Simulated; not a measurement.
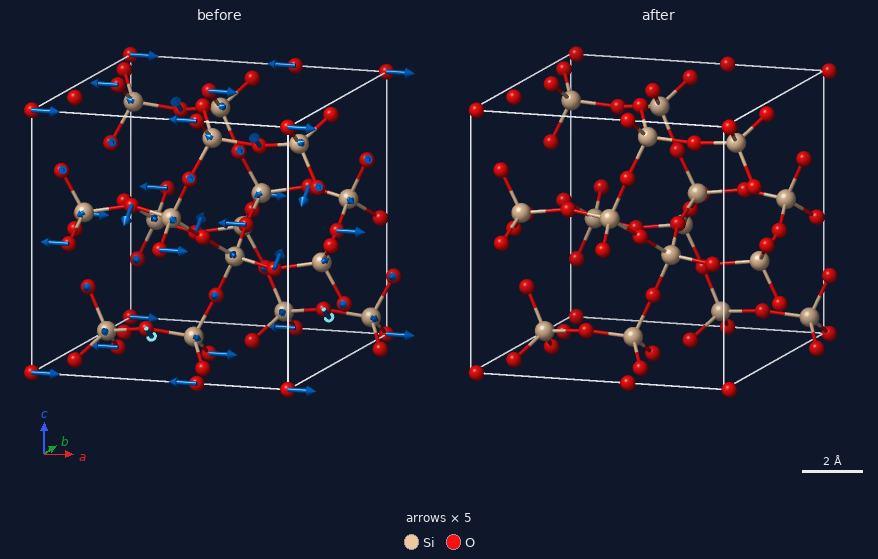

The structure of solid SiO₂ (set up in Cmce) before (left) and after (right) a relaxation, at one scale. The blue arrows give the displacements (the part carried along by the change of the cell is left out), 5 times their true length.

The picture is a ball-and-stick view of the conventional cell (2 times the calculation's cell) (origin shifted), seen slightly off an axis. Lengths and directions refer to the drawn axes.

Case: volume × 1.03, shape and atoms relaxed.

Level of theory: DFT LDA, scalar-relativistic, plane waves, PAW.

The input:
```yaml
crystal:
  lattice:
    - [4.5639950046, -5.1083223412, 0.0]
    - [4.5639950046, 5.1083223412, 0.0]
    - [0.0, 0.0, 9.0132173417]
  atoms:
    - { symbol: Si, position: [0.3050604614, 0.0344566448, 0.9078262555] }
    - { symbol: Si, position: [0.4655433552, 0.1949395386, 0.5921737445] }
    - { symbol: Si, position: [0.0344566448, 0.3050604614, 0.0921737445] }
    - { symbol: Si, position: [0.1949395386, 0.4655433552, 0.4078262555] }
    - { symbol: Si, position: [0.9655433552, 0.6949395386, 0.9078262555] }
    - { symbol: Si, position: [0.6949395386, 0.9655433552, 0.0921737445] }
    - { symbol: Si, position: [0.8050604614, 0.5344566448, 0.5921737445] }
    - { symbol: Si, position: [0.5344566448, 0.8050604614, 0.4078262555] }
    - { symbol: O, position: [0.8219291482, 0.8219291482, 0.0] }
    - { symbol: O, position: [0.6353246511, 0.8646753489, 0.25] }
    - { symbol: O, position: [0.6780708518, 0.6780708518, 0.5] }
    - { symbol: O, position: [0.3240724238, 0.6759275762, 0.3799516886] }
    - { symbol: O, position: [0.1353246511, 0.3646753489, 0.25] }
    - { symbol: O, position: [0.8646753489, 0.6353246511, 0.75] }
    - { symbol: O, position: [0.1780708518, 0.1780708518, 0.0] }
    - { symbol: O, position: [0.3646753489, 0.1353246511, 0.75] }
    - { symbol: O, position: [0.0, 0.5, 0.0] }
    - { symbol: O, position: [0.1759275762, 0.8240724238, 0.8799516886] }
    - { symbol: O, position: [0.6759275762, 0.3240724238, 0.6200483114] }
    - { symbol: O, position: [0.8240724238, 0.1759275762, 0.1200483114] }
    - { symbol: O, position: [0.3219291482, 0.3219291482, 0.5] }
    - { symbol: O, position: [0.5, 0.0, 0.0] }
    - { symbol: O, position: [0.0, 0.5, 0.5] }
    - { symbol: O, position: [0.5, 0.0, 0.5] }
basis:
  ecutwfc: 420
kpoints:
  mp_grid: { grid: [4, 4, 4] }
hamiltonian:
  xc: lda
scf:
  occupations: { method: gaussian, width: 0.02 }
output:
  forces: true
  stress: true
  eigenvalues: true
relax:
  adjacent_minimum: "off"
  f_tol: 0.01
  max_steps: 30
  cell: { stress_tol: 0.1, fix: [volume] }
```

Command:
```bash
dft run input.yaml --threads 4 --pin off --max-ram 10240MiB --backend cpu --events-out ev --progress --plain --runs-dir out
```

Describe what moved and what it gained.

Answer. The largest moves relative to the cell, 0.20 Å, are those of O9, O11, O15 and O21. O15 goes along +a. By element the largest moves are O 0.20 Å, Si 0.06 Å. The drawn cell changes at constant volume: a 9.128 → 9.015 Å (−1.2 %), b 10.217 → 10.337 Å (+1.2 %), c 9.013 → 9.020 Å (+0.1 %). Near-neighbour distances that change, for instance: Si1–O18 1.624 → 1.611 Å, Si1–O16 1.614 → 1.605 Å, Si1–O15 1.615 → 1.608 Å. Among the angles between lasting bonds that change: Si1–O18–Si5 145.2° → 156.5°, Si2–O21–Si4 174.6° → 163.5°, Si1–O16–Si2 165.0° → 171.2°. The space group stays Cmce (No. 64). The energy falls by 4.1 meV per atom in 5 accepted moves (6 points after the start). The largest force component goes from 0.26 to 0.0014 eV/Å. Pressure: −4.20 GPa at the start and −2.13 GPa at the end. The SCF was repeated once at an unchanged geometry on a basis and grid sized afresh for the cell, which shifted the energy by 0.1 meV per atom at most. Cost: 3.7 min on 4 threads of Intel(R) Xeon(R) Processor @ 2.50GHz (Skylake/Cascade Lake) (shared host), peak memory 1.4 GiB.
